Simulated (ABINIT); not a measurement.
**Single-point calculation of Nb$_{3}$Au (part 2 of 2)**

The same run, continued: Nb$_{3}$Au (Pm-3n, 8 atoms in the cell); Kohn-Sham DFT of a periodic cell, PBEsol, PseudoDojo NC SR PBEsol v0.4.1 standard, no spin polarisation (ABINIT 10.8.3); cutoff 1115.67 eV, 3×3×3 k-mesh, Gaussian smearing of 0.272 eV. The structure derives from an entry of the Crystallography Open Database.

Geometry of the input (Å; fractional positions):
```
5.2150  0.0000  0.0000
0.0000  5.2150  0.0000
0.0000  0.0000  5.2150
Au 0.5000  0.5000  0.5000
Au 0.0000  0.0000  0.0000
Nb 0.0000  0.5000  0.2500
Nb 0.0000  0.5000  0.7500
Nb 0.5000  0.2500  0.0000
Nb 0.7500  0.0000  0.5000
Nb 0.5000  0.7500  0.0000
Nb 0.2500  0.0000  0.5000
```

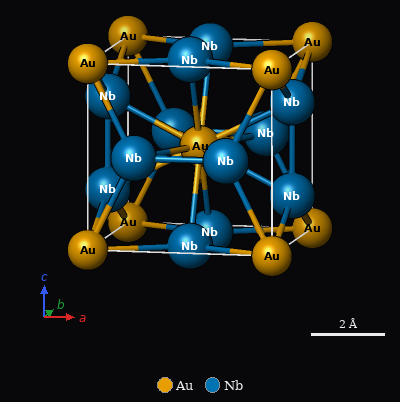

Fig. 1: The structure as given in the input (ball-and-stick view of the cell of the calculation, seen slightly off an axis).

Output, continued:
```
 Mean square residual over all n,k,spin=   39.379E-07; max=  44.273E-05
   0.0000  0.0000  0.0000    1  2.33613E-05 kpt; spin; max resid(k); each band:
  5.37E-18 7.55E-18 5.87E-18 5.87E-18 5.87E-18 4.70E-18 4.70E-18 4.70E-18
  3.24E-17 2.97E-17 2.97E-17 1.10E-18 1.10E-18 1.10E-18 3.41E-18 3.41E-18
  8.98E-19 1.19E-17 1.19E-17 1.19E-17 2.44E-18 2.57E-18 2.60E-18 1.94E-18
  1.94E-18 1.94E-18 4.05E-19 4.60E-19 4.76E-19 2.14E-19 2.14E-19 2.14E-19
  1.61E-17 6.48E-17 6.48E-17 2.82E-17 3.03E-17 3.10E-17 8.15E-18 1.30E-17
  1.31E-17 1.53E-18 2.86E-18 3.51E-18 5.66E-18 5.61E-18 5.68E-18 3.14E-17
  1.06E-17 9.90E-18 1.09E-17 8.18E-17 8.24E-17 2.51E-18 1.96E-17 1.92E-17
  1.94E-17 5.35E-17 5.14E-17 8.00E-17 1.02E-16 5.27E-17 4.80E-11 1.64E-10
  1.85E-09 3.10E-07 5.08E-07 5.78E-06 2.34E-05 5.14E-06
   0.3333  0.0000  0.0000    1  4.42731E-04 kpt; spin; max resid(k); each band:
  6.52E-18 7.61E-18 6.06E-18 4.91E-18 5.83E-18 5.84E-18 5.43E-18 5.59E-18
  3.14E-17 3.05E-17 2.69E-17 1.52E-17 1.43E-18 1.30E-18 4.23E-18 4.77E-18
  7.04E-18 1.32E-17 1.27E-17 8.78E-18 3.55E-18 3.95E-18 3.92E-18 2.08E-18
  1.40E-18 1.34E-18 1.05E-18 5.83E-19 6.18E-19 4.05E-18 1.82E-19 1.81E-19
  1.95E-17 6.40E-17 2.81E-17 3.56E-17 3.61E-17 4.35E-17 4.32E-17 2.61E-17
  2.30E-17 1.41E-17 2.11E-17 1.67E-17 4.84E-17 6.34E-17 1.54E-17 1.57E-17
  1.54E-17 1.55E-17 2.61E-17 2.90E-17 3.94E-17 1.39E-17 3.84E-17 3.87E-17
  6.24E-17 3.19E-17 6.75E-17 1.05E-15 6.30E-16 5.05E-15 1.34E-08 8.41E-10
  1.89E-08 2.08E-07 6.40E-08 9.38E-06 7.30E-06 4.43E-04
   0.3333  0.3333  0.0000    1  3.14484E-04 kpt; spin; max resid(k); each band:
  7.14E-18 7.75E-18 5.94E-18 5.86E-18 5.69E-18 6.01E-18 5.23E-18 6.02E-18
  3.09E-17 2.84E-17 2.64E-17 1.56E-17 1.26E-17 1.27E-18 6.07E-18 1.36E-17
  1.22E-17 1.14E-17 1.14E-17 1.13E-17 4.36E-18 5.43E-18 4.02E-18 4.19E-18
  2.73E-18 2.74E-18 6.50E-19 3.51E-19 3.26E-19 4.60E-18 4.31E-18 1.53E-19
  2.49E-17 4.36E-17 4.46E-17 6.27E-17 5.41E-17 4.95E-17 4.09E-17 2.54E-17
  2.24E-17 2.59E-17 2.65E-17 1.21E-17 2.91E-17 4.74E-17 3.88E-17 1.96E-17
  4.36E-17 3.15E-17 4.93E-17 1.33E-17 4.54E-17 3.84E-17 3.57E-17 4.12E-17
  7.50E-16 1.30E-14 2.41E-14 5.32E-15 6.68E-14 7.47E-12 1.63E-09 8.73E-10
  1.58E-08 6.65E-08 1.60E-05 4.52E-05 1.31E-05 3.14E-04
   0.3333  0.3333  0.3333    1  1.31519E-04 kpt; spin; max resid(k); each band:
  7.47E-18 7.78E-18 5.88E-18 5.68E-18 5.53E-18 5.90E-18 5.92E-18 6.12E-18
  2.84E-17 2.72E-17 2.72E-17 1.23E-17 8.54E-18 1.27E-17 1.23E-17 1.09E-17
  1.43E-17 1.12E-17 6.00E-18 9.69E-18 9.71E-18 6.41E-18 4.15E-18 4.13E-18
  4.72E-18 1.66E-18 1.66E-18 1.85E-18 1.84E-18 5.23E-18 4.52E-18 4.52E-18
  3.81E-17 5.28E-17 5.24E-17 4.76E-17 5.18E-17 5.18E-17 3.45E-17 3.44E-17
  2.34E-17 4.32E-17 2.52E-17 2.42E-17 4.16E-17 5.16E-17 5.17E-17 2.75E-17
  2.73E-17 2.14E-17 5.79E-17 5.67E-17 4.84E-17 5.62E-17 6.95E-16 5.24E-16
  1.44E-14 2.23E-14 1.70E-13 5.09E-13 8.44E-13 1.35E-12 1.01E-10 3.06E-10
  8.28E-07 7.67E-06 3.30E-05 3.45E-05 1.14E-05 1.32E-04
 reduced coordinates (array xred) for    8 atoms
       0.500000000170      0.500000000170      0.500000000170
       0.000000000170      0.000000000170      0.000000000170
       0.000000000170      0.500000000170      0.250000000170
       0.000000000170      0.500000000170      0.750000000170
       0.500000000170      0.250000000170      0.000000000170
       0.750000000170      0.000000000170      0.500000000170
       0.500000000170      0.750000000170      0.000000000170
       0.250000000170      0.000000000170      0.500000000170
 rms dE/dt=  0.0000E+00; max dE/dt=  0.0000E+00; dE/dt below (all hartree)
    1       0.000000000000      0.000000000000      0.000000000000
    2       0.000000000000      0.000000000000      0.000000000000
    3       0.000000000000      0.000000000000      0.000000000000
    4       0.000000000000      0.000000000000      0.000000000000
    5       0.000000000000      0.000000000000      0.000000000000
    6       0.000000000000      0.000000000000      0.000000000000
    7       0.000000000000      0.000000000000      0.000000000000
    8       0.000000000000      0.000000000000      0.000000000000

 cartesian coordinates (angstrom) at end:
    1      2.60749999911243     2.60749999911243     2.60749999911243
    2      0.00000000088757     0.00000000088757     0.00000000088757
    3      0.00000000088757     2.60749999911243     1.30375000000000
    4      0.00000000088757     2.60749999911243     3.91124999822485
    5      2.60749999911243     1.30375000000000     0.00000000088757
    6      3.91124999822485     0.00000000088757     2.60749999911243
    7      2.60749999911243     3.91124999822485     0.00000000088757
    8      1.30375000000000     0.00000000088757     2.60749999911243

 cartesian forces (hartree/bohr) at end:
    1     -0.00000000000000    -0.00000000000000    -0.00000000000000
    2     -0.00000000000000    -0.00000000000000    -0.00000000000000
    3     -0.00000000000000    -0.00000000000000    -0.00000000000000
    4     -0.00000000000000    -0.00000000000000    -0.00000000000000
    5     -0.00000000000000    -0.00000000000000    -0.00000000000000
    6     -0.00000000000000    -0.00000000000000    -0.00000000000000
    7     -0.00000000000000    -0.00000000000000    -0.00000000000000
    8     -0.00000000000000    -0.00000000000000    -0.00000000000000
 frms,max,avg= 0.0000000E+00 0.0000000E+00   0.000E+00  0.000E+00  0.000E+00 h/b

 cartesian forces (eV/Angstrom) at end:
    1     -0.00000000000000    -0.00000000000000    -0.00000000000000
    2     -0.00000000000000    -0.00000000000000    -0.00000000000000
    3     -0.00000000000000    -0.00000000000000    -0.00000000000000
    4     -0.00000000000000    -0.00000000000000    -0.00000000000000
    5     -0.00000000000000    -0.00000000000000    -0.00000000000000
    6     -0.00000000000000    -0.00000000000000    -0.00000000000000
    7     -0.00000000000000    -0.00000000000000    -0.00000000000000
    8     -0.00000000000000    -0.00000000000000    -0.00000000000000
 frms,max,avg= 0.0000000E+00 0.0000000E+00   0.000E+00  0.000E+00  0.000E+00 e/A
 length scales=  1.000000000000  1.000000000000  1.000000000000 bohr
              =  0.529177210544  0.529177210544  0.529177210544 angstroms
 Fermi (or HOMO) energy (hartree) =   0.53218   Average Vxc (hartree)=  -0.48640
 Eigenvalues (hartree) for nkpt=   4  k points:
 kpt#   1, nband= 70, wtk=  0.03704, kpt=  0.0000  0.0000  0.0000 (reduced coord)
  -3.39242   -3.39242   -1.60081   -1.60081   -1.60081   -1.60079   -1.60079   -1.60079
  -1.48000   -1.47683   -1.47683   -1.46758   -1.46758   -1.46758   -0.63187   -0.63187
  -0.62552   -0.60863   -0.60863   -0.60863   -0.59405   -0.59405   -0.59405   -0.59291
  -0.59291   -0.59291   -0.58932   -0.58932   -0.58932   -0.55907   -0.55907   -0.55907
   0.24641    0.31736    0.31736    0.33195    0.33195    0.33195    0.33250    0.33847
   0.33847    0.34935    0.34935    0.34935    0.41292    0.41292    0.41292    0.44284
   0.44728    0.44728    0.44728    0.45754    0.45754    0.47058    0.48904    0.48904
   0.48904    0.53547    0.53547    0.54001    0.54001    0.54001    0.61684    0.61684
   0.61684    0.65455    0.65455    0.67992    0.68014    0.68456
      occupation numbers for kpt#   1
   2.00000    2.00000    2.00000    2.00000    2.00000    2.00000    2.00000    2.00000
   2.00000    2.00000    2.00000    2.00000    2.00000    2.00000    2.00000    2.00000
   2.00000    2.00000    2.00000    2.00000    2.00000    2.00000    2.00000    2.00000
   2.00000    2.00000    2.00000    2.00000    2.00000    2.00000    2.00000    2.00000
   2.00000    2.00000    2.00000    2.00000    2.00000    2.00000    2.00000    2.00000
   2.00000    2.00000    2.00000    2.00000    2.00000    2.00000    2.00000    2.00000
   2.00000    2.00000    2.00000    2.00000    2.00000    2.00000    2.00000    2.00000
   2.00000    0.64149    0.64149    0.26770    0.26770    0.26770    0.00000    0.00000
   0.00000    0.00000    0.00000    0.00000    0.00000    0.00000
 kpt#   2, nband= 70, wtk=  0.22222, kpt=  0.3333  0.0000  0.0000 (reduced coord)
  -3.39242   -3.39242   -1.60083   -1.60081   -1.60080   -1.60080   -1.60079   -1.60079
  -1.47886   -1.47740   -1.47489   -1.47014   -1.46759   -1.46759   -0.63122   -0.62970
  -0.61290   -0.60834   -0.60834   -0.60428   -0.59667   -0.59612   -0.59612   -0.59288
  -0.59067   -0.59067   -0.59052   -0.58972   -0.58972   -0.57806   -0.55911   -0.55911
   0.27393    0.31390    0.31815    0.32628    0.32628    0.32741    0.32929    0.33452
   0.33732    0.34262    0.34368    0.34368    0.40956    0.42621    0.42951    0.42951
   0.45254    0.45254    0.45778    0.46140    0.47748    0.49461    0.49717    0.49717
   0.50183    0.53115    0.53215    0.53708    0.53708    0.54484    0.61838    0.61984
   0.61984    0.63006    0.63338    0.64957    0.66766    0.67256
      occupation numbers for kpt#   2
   2.00000    2.00000    2.00000    2.00000    2.00000    2.00000    2.00000    2.00000
   2.00000    2.00000    2.00000    2.00000    2.00000    2.00000    2.00000    2.00000
   2.00000    2.00000    2.00000    2.00000    2.00000    2.00000    2.00000    2.00000
   2.00000    2.00000    2.00000    2.00000    2.00000    2.00000    2.00000    2.00000
   2.00000    2.00000    2.00000    2.00000    2.00000    2.00000    2.00000    2.00000
   2.00000    2.00000    2.00000    2.00000    2.00000    2.00000    2.00000    2.00000
   2.00000    2.00000    2.00000    2.00000    2.00000    2.00000    2.00000    2.00000
   1.99998    1.11565    1.00306    0.48765    0.48765    0.07335    0.00000    0.00000
   0.00000    0.00000    0.00000    0.00000    0.00000    0.00000
 kpt#   3, nband= 70, wtk=  0.44444, kpt=  0.3333  0.3333  0.0000 (reduced coord)
  -3.39242   -3.39242   -1.60085   -1.60084   -1.60080   -1.60080   -1.60079   -1.60079
  -1.47805   -1.47596   -1.47461   -1.47041   -1.46991   -1.46759   -0.63059   -0.61595
  -0.61267   -0.60655   -0.60450   -0.60420   -0.59885   -0.59834   -0.59579   -0.59344
  -0.59216   -0.59168   -0.58977   -0.58912   -0.58862   -0.57854   -0.57714   -0.55914
   0.29645    0.31654    0.31824    0.31905    0.32507    0.32566    0.33121    0.33561
   0.33648    0.33695    0.33775    0.34536    0.39862    0.40408    0.44773    0.44824
   0.46503    0.46626    0.46735    0.47510    0.48366    0.48645    0.49570    0.50838
   0.51690    0.53212    0.53538    0.53562    0.55178    0.57004    0.59366    0.59577
   0.60200    0.61611    0.63382    0.63827    0.64868    0.65279
      occupation numbers for kpt#   3
   2.00000    2.00000    2.00000    2.00000    2.00000    2.00000    2.00000    2.00000
   2.00000    2.00000    2.00000    2.00000    2.00000    2.00000    2.00000    2.00000
   2.00000    2.00000    2.00000    2.00000    2.00000    2.00000    2.00000    2.00000
   2.00000    2.00000    2.00000    2.00000    2.00000    2.00000    2.00000    2.00000
   2.00000    2.00000    2.00000    2.00000    2.00000    2.00000    2.00000    2.00000
   2.00000    2.00000    2.00000    2.00000    2.00000    2.00000    2.00000    2.00000
   2.00000    2.00000    2.00000    2.00000    2.00000    2.00000    2.00000    1.99924
   1.96932    1.00655    0.65118    0.62666    0.00556    0.00000    0.00000    0.00000
   0.00000    0.00000    0.00000    0.00000    0.00000    0.00000
 kpt#   4, nband= 70, wtk=  0.29630, kpt=  0.3333  0.3333  0.3333 (reduced coord)
  -3.39242   -3.39242   -1.60084   -1.60083   -1.60083   -1.60080   -1.60080   -1.60079
  -1.47611   -1.47497   -1.47497   -1.47031   -1.47031   -1.46996   -0.61530   -0.61530
  -0.61349   -0.60496   -0.60400   -0.60228   -0.60228   -0.59574   -0.59401   -0.59401
  -0.59345   -0.59121   -0.59121   -0.58986   -0.58986   -0.57827   -0.57735   -0.57735
   0.31427    0.31934    0.31934    0.32297    0.32447    0.32447    0.33087    0.33087
   0.33255    0.33481    0.33521    0.33521    0.41715    0.43716    0.43716    0.45513
   0.45513    0.47446    0.47610    0.47610    0.48540    0.49188    0.50680    0.50680
   0.52957    0.52957    0.54286    0.54962    0.55273    0.55273    0.57872    0.57872
   0.62095    0.62097    0.62902    0.63043    0.63822    0.64362
      occupation numbers for kpt#   4
   2.00000    2.00000    2.00000    2.00000    2.00000    2.00000    2.00000    2.00000
   2.00000    2.00000    2.00000    2.00000    2.00000    2.00000    2.00000    2.00000
   2.00000    2.00000    2.00000    2.00000    2.00000    2.00000    2.00000    2.00000
   2.00000    2.00000    2.00000    2.00000    2.00000    2.00000    2.00000    2.00000
   2.00000    2.00000    2.00000    2.00000    2.00000    2.00000    2.00000    2.00000
   2.00000    2.00000    2.00000    2.00000    2.00000    2.00000    2.00000    2.00000
   2.00000    2.00000    2.00000    2.00000    2.00000    2.00000    1.99967    1.99967
   1.28755    1.28755    0.13063    0.01359    0.00364    0.00364    0.00000    0.00000
   0.00000    0.00000    0.00000    0.00000    0.00000    0.00000
 Fermi (or HOMO) energy (eV) =  14.48134   Average Vxc (eV)= -13.23571
 Eigenvalues (   eV  ) for nkpt=   4  k points:
 kpt#   1, nband= 70, wtk=  0.03704, kpt=  0.0000  0.0000  0.0000 (reduced coord)
 -92.31242  -92.31242  -43.56030  -43.56030  -43.56030  -43.55965  -43.55965  -43.55965
 -40.27280  -40.18656  -40.18656  -39.93482  -39.93482  -39.93482  -17.19399  -17.19399
 -17.02139  -16.56167  -16.56167  -16.56167  -16.16501  -16.16501  -16.16501  -16.13393
 -16.13393  -16.13393  -16.03632  -16.03632  -16.03632  -15.21300  -15.21300  -15.21300
   6.70514    8.63572    8.63572    9.03286    9.03286    9.03286    9.04781    9.21024
   9.21024    9.50636    9.50636    9.50636   11.23623   11.23623   11.23623   12.05030
  12.17110   12.17110   12.17110   12.45038   12.45038   12.80503   13.30758   13.30758
  13.30758   14.57089   14.57089   14.69452   14.69452   14.69452   16.78496   16.78496
  16.78496   17.81126   17.81127   18.50145   18.50748   18.62790
 kpt#   2, nband= 70, wtk=  0.22222, kpt=  0.3333  0.0000  0.0000 (reduced coord)
 -92.31242  -92.31242  -43.56069  -43.56037  -43.56009  -43.56009  -43.55974  -43.55974
 -40.24176  -40.20213  -40.13387  -40.00455  -39.93503  -39.93503  -17.17639  -17.13507
 -16.67793  -16.55366  -16.55366  -16.44338  -16.23632  -16.22137  -16.22137  -16.13312
 -16.07288  -16.07288  -16.06878  -16.04701  -16.04701  -15.72980  -15.21405  -15.21405
   7.45397    8.54159    8.65734    8.87848    8.87848    8.90915    8.96038    9.10267
   9.17903    9.32310    9.35202    9.35202   11.14464   11.59764   11.68749   11.68749
  12.31414   12.31414   12.45692   12.55524   12.99296   13.45912   13.52857   13.52857
  13.65552   14.45336   14.48060   14.61483   14.61483   14.82574   16.82704   16.86672
  16.86672   17.14489   17.23503   17.67575   18.16788   18.30141
 kpt#   3, nband= 70, wtk=  0.44444, kpt=  0.3333  0.3333  0.0000 (reduced coord)
 -92.31242  -92.31242  -43.56123  -43.56106  -43.55994  -43.55989  -43.55977  -43.55968
 -40.21966  -40.16304  -40.12614  -40.01202  -39.99830  -39.93525  -17.15913  -16.76072
 -16.67155  -16.50504  -16.44918  -16.44123  -16.29553  -16.28177  -16.21223  -16.14845
 -16.11349  -16.10052  -16.04847  -16.03081  -16.01705  -15.74278  -15.70474  -15.21500
   8.06686    8.61355    8.65967    8.68191    8.84563    8.86180    9.01260    9.13252
   9.15604    9.16875    9.19067    9.39764   10.84705   10.99562   12.18331   12.19734
  12.65411   12.68748   12.71734   12.92826   13.16114   13.23701   13.48866   13.83366
  14.06567   14.47976   14.56830   14.57490   15.01464   15.51158   16.15435   16.21161
  16.38113   16.76524   17.24704   17.36809   17.65153   17.76338
 kpt#   4, nband= 70, wtk=  0.29630, kpt=  0.3333  0.3333  0.3333 (reduced coord)
 -92.31242  -92.31242  -43.56104  -43.56077  -43.56077  -43.56001  -43.56001  -43.55976
 -40.16701  -40.13584  -40.13584  -40.00912  -40.00912  -39.99954  -16.74329  -16.74329
 -16.69386  -16.46178  -16.43580  -16.38893  -16.38893  -16.21087  -16.16395  -16.16395
 -16.14848  -16.08763  -16.08763  -16.05081  -16.05081  -15.73548  -15.71045  -15.71045
   8.55171    8.68961    8.68961    8.78859    8.82917    8.82917    9.00347    9.00347
   9.04915    9.11077    9.12146    9.12146   11.35117   11.89575   11.89575   12.38483
  12.38483   12.91074   12.95531   12.95531   13.20829   13.38473   13.79061   13.79061
  14.41045   14.41045   14.77207   14.95598   15.04052   15.04052   15.74779   15.74779
  16.89697   16.89754   17.11644   17.15486   17.36698   17.51375
 Total charge density [el/Bohr^3]
)     Maximum=    1.5893E+00  at reduced coord.    0.0000    0.9333    0.9667
)Next maximum=    1.5893E+00  at reduced coord.    0.9667    0.0000    0.9333
)     Minimum=    4.6293E-03  at reduced coord.    0.5000    0.2500    0.0000
)Next minimum=    4.6293E-03  at reduced coord.    0.5000    0.7500    0.0000
   Integrated=    1.1600E+02

--- !EnergyTerms
iteration_state     : {dtset: 1, }
comment             : Components of total free energy in Hartree
kinetic             :  1.93184108967440E+02
hartree             :  1.05125244592497E+02
xc                  : -1.28124417819248E+02
Ewald energy        : -4.99859634873245E+02
psp_core            :  1.92032053245505E+01
local_psp           : -4.09481415128514E+02
non_local_psp       :  5.15681271073970E+01
internal            : -6.68384781829121E+02
'-kT*entropy'       : -1.65195885411584E-02
total_energy        : -6.68401301417662E+02
total_energy_eV     : -1.81881259801924E+04
band_energy         : -5.08625009380332E+01
...

 Cartesian components of stress tensor (hartree/bohr^3)
  sigma(1 1)=  1.21451809E-04  sigma(3 2)=  0.00000000E+00
  sigma(2 2)=  1.21451809E-04  sigma(3 1)=  0.00000000E+00
  sigma(3 3)=  1.21451809E-04  sigma(2 1)=  0.00000000E+00

-Cartesian components of stress tensor (GPa)         [Pressure= -3.5732E+00 GPa]
- sigma(1 1)=  3.57323559E+00  sigma(3 2)=  0.00000000E+00
- sigma(2 2)=  3.57323559E+00  sigma(3 1)=  0.00000000E+00
- sigma(3 3)=  3.57323559E+00  sigma(2 1)=  0.00000000E+00

== END DATASET(S) ==============================================================
================================================================================

 -outvars: echo values of variables after computation  --------
            acell      1.0000000000E+00  1.0000000000E+00  1.0000000000E+00 Bohr
           etotal     -6.6840130142E+02
            fcart     -0.0000000000E+00 -0.0000000000E+00 -0.0000000000E+00
                      -0.0000000000E+00 -0.0000000000E+00 -0.0000000000E+00
                      -0.0000000000E+00 -0.0000000000E+00 -0.0000000000E+00
                      -0.0000000000E+00 -0.0000000000E+00 -0.0000000000E+00
                      -0.0000000000E+00 -0.0000000000E+00 -0.0000000000E+00
                      -0.0000000000E+00 -0.0000000000E+00 -0.0000000000E+00
                      -0.0000000000E+00 -0.0000000000E+00 -0.0000000000E+00
                      -0.0000000000E+00 -0.0000000000E+00 -0.0000000000E+00
            rprim      9.8549217399E+00  0.0000000000E+00  0.0000000000E+00
                       0.0000000000E+00  9.8549217399E+00  0.0000000000E+00
                       0.0000000000E+00  0.0000000000E+00  9.8549217399E+00
           strten      1.2145180930E-04  1.2145180930E-04  1.2145180930E-04
                       0.0000000000E+00  0.0000000000E+00  0.0000000000E+00
           xangst      2.6074999991E+00  2.6074999991E+00  2.6074999991E+00
                       8.8757371170E-10  8.8757371170E-10  8.8757371170E-10
                       8.8757371170E-10  2.6074999991E+00  1.3037500000E+00
                       8.8757371170E-10  2.6074999991E+00  3.9112499982E+00
                       2.6074999991E+00  1.3037500000E+00  8.8757371170E-10
                       3.9112499982E+00  8.8757371170E-10  2.6074999991E+00
                       2.6074999991E+00  3.9112499982E+00  8.8757371170E-10
                       1.3037500000E+00  8.8757371170E-10  2.6074999991E+00
             xred      5.0000000017E-01  5.0000000017E-01  5.0000000017E-01
                       1.7019630150E-10  1.7019630150E-10  1.7019630150E-10
                       1.7019630150E-10  5.0000000017E-01  2.5000000017E-01
                       1.7019630150E-10  5.0000000017E-01  7.5000000017E-01
                       5.0000000017E-01  2.5000000017E-01  1.7019630150E-10
                       7.5000000017E-01  1.7019630150E-10  5.0000000017E-01
                       5.0000000017E-01  7.5000000017E-01  1.7019630150E-10
                       2.5000000017E-01  1.7019630150E-10  5.0000000017E-01
 Calculation completed.
```

Key numbers:

| quantity | value |
| --- | --- |
| outcome | converged |
| space group (tolerance 0.01 Å) | Pm-3n (223) |
| electrons treated | 116 |
| free energy | −18188.1260 eV |
| Fermi energy | 14.481 eV |
| gap on the k-point mesh | none (metallic) |
| pressure | −3.57 GPa |
| largest force (length of the vector) | under 0.001 eV/Å |
| wall time | 58 s (CPU time 3.9 min) |
| peak memory | 0.52 GiB |

Spin–orbit coupling is left out, which matters for Au.

Hardware: 4 MPI ranks of Arm Neoverse V2. The host was shared with other jobs.
